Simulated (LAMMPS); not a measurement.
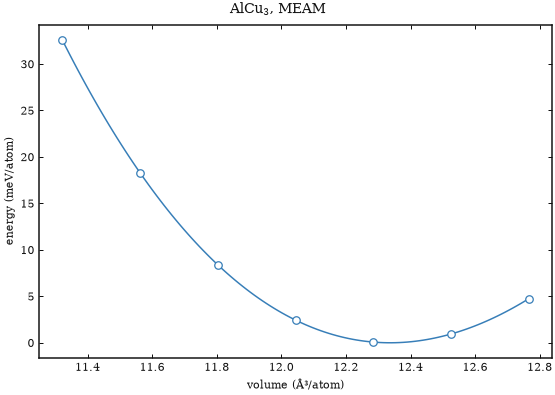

The figure shows the energy against volume for AlCu₃, space group Fm-3m (No. 225).

The given structure:
```
CELL_PARAMETERS angstrom
0.00000 2.88801 2.88801
2.88801 0.00000 2.88801
2.88801 2.88801 0.00000
ATOMIC_POSITIONS crystal
Cu 0.75000 0.75000 0.75000
Cu 0.25000 0.25000 0.25000
Cu 0.50000 0.50000 0.50000
Al 0.00000 0.00000 0.00000
```

Computed with LAMMPS 22 Jul 2025 update 4: interatomic potential or force field; energies at scaled volumes of the given cell, shape and fractions fixed unless a setting frees them, counted from the fit's minimum, third-order Birch-Murnaghan fit.

- method: MEAM
- potentials: AlSiMgCuFe.meam

This calculation gives: equilibrium volume 12.34 Å³/atom and bulk modulus 108 GPa.

Now Cu is replaced by Fe on all its sites, which gives AlFe₃ in the same structure. How do these quantities change?

The equilibrium volume falls from 12.34 to 12.01 Å³/atom (−2.7 %) and the bulk modulus rises from 108 to 137 GPa (+27 %).

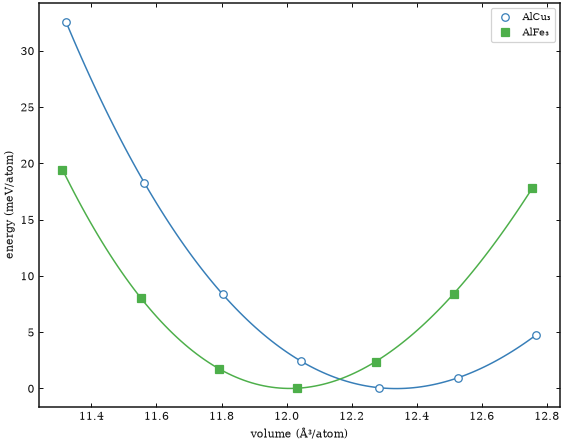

The two results together.

V0 and the bulk modulus come from third-order Birch–Murnaghan fits.

Of two timed runs behind this, the shorter took 0.12 s of wall time and the longer 0.18 s, on one thread of Arm Neoverse V1 or Intel Xeon 6975P-C (Granite Rapids). Launch command: `lmp -in in.lammps -log none -nocite`. The hosts were shared, so the times are rough.
